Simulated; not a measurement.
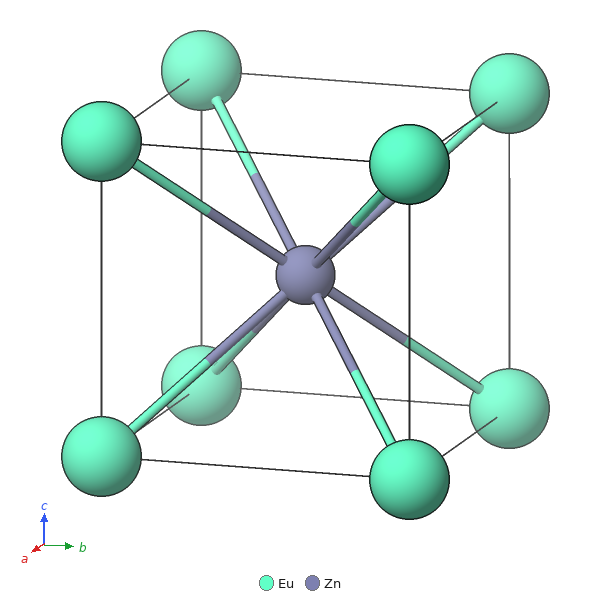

Crystal structure, ball-and-stick style, seen slightly off an axis. The lines enclose the conventional unit cell; boundary atoms appear with their images. Cell: a = 3.81 Å, b = 3.81 Å, c = 3.81 Å, α = 90.00°, β = 90.00°, γ = 90.00°.

About the cell: it is a structure as deposited in the Crystallography Open Database, scaled to 100.3 % of the listed volume, and it is unrelaxed. The program was used for an electronic-structure calculation on it.

> What is this?

Formula: EuZn. It belongs to space group Pm-3m (No. 221) and has a primitive cubic lattice. Its structure type: caesium chloride (CsCl, B2) type. Content of the cell: 1 Eu, 1 Zn (Z = 1). The neighbours of Eu are eight Zn in a cubic arrangement at about 3.3 Å. Each Zn has eight Eu in a cubic arrangement at about 3.3 Å. The bonds build a three-dimensional framework.

Run with DFT, PAW plane waves, PBE and these settings: cutoff 420 eV, k-points about 0.27 Å⁻¹ apart, Fermi-Dirac smearing of 0.1 eV, collinear spins.

> Which atoms carry magnetic moments in this run, and how do they order?

The state reached is antiferromagnetic. Sizes: Eu 6.8 μB; net moment 0.0 μB in the run's cell of 4 atoms.

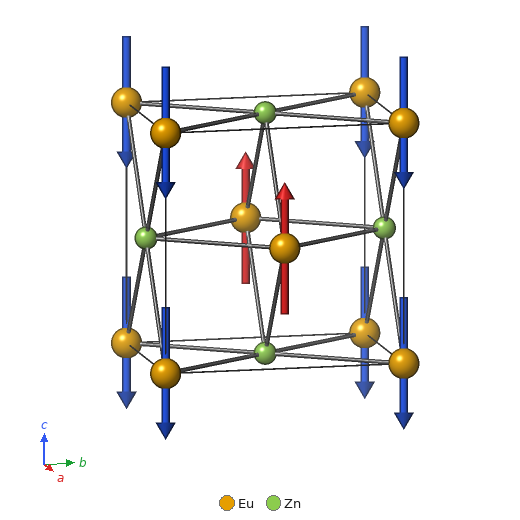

Site moments above 0.25 μB as arrows, small induced ones on non-metal atoms left out (red along the largest or up, blue against, purple across). The run's cell of 4 atoms is drawn in a reduced setting, so axes and origin can differ from the first picture.

> Is the electronic structure metallic or gapped?

No gap: in this calculation bands cross the Fermi level.

> What net charge does each kind of atom have (Bader)?

Eu +1.02 e; Zn -1.02 e.

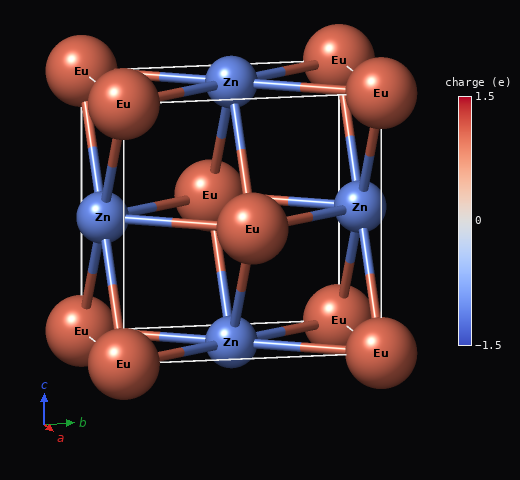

The atoms coloured by those charges. The run's cell of 4 atoms is drawn in a reduced setting, so axes and origin can differ from the first picture.

> Is the geometry at rest?

No. All forces vanish to within 0.01 eV/Å. The pressure is -1.8 GPa, so the cell would contract.

Cost: the run behind this (4 atoms in its input) took 2.3 min of wall time on one thread (processor not recorded). Launch command: `dft run input.yaml --threads 1 --pin off --max-ram 2560MiB --backend cpu --events-out ev --progress --plain --runs-dir out`. The program was a development build.
